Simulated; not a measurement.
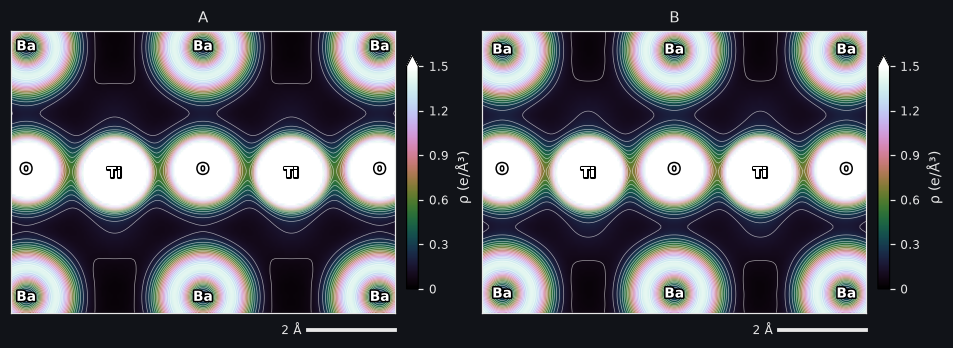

BaTiO₃. The valence pseudo-density of two cells that differ in size, on the (101̄) plane of each (indices in the axes of the calculation cell), at one length scale and on one colour scale: A has 13.4 Å³ an atom and B 12.3.

These are results of an electronic-structure code, Kohn-Sham DFT of a periodic cell, revPBE, built-in PAW, not measurements.

In a PAW calculation such maps are meaningful between the atoms, not at the nuclei.

Question: What does the compression do to the bonding and the properties?

Answer: From the larger cell to the smaller, one Ti–O contact goes from 2.03 to 1.98 Å, and the density at its midpoint from 0.59 to 0.67 e/Å³; Ba–O goes from 2.82 to 2.75 Å, and the density at its midpoint from 0.19 to 0.23 e/Å³; the pressure goes from −0.8 to 13 GPa; the Kohn–Sham gap goes from 1.9 eV to 2.1 eV.

Cost: of two timed runs behind this (revPBE single point; inputs of 5 atoms), the shorter took 8.2 s of wall time and the longer 8.4 s, on 2 threads of Arm Neoverse N1. The hosts were shared, and the program was a development build.
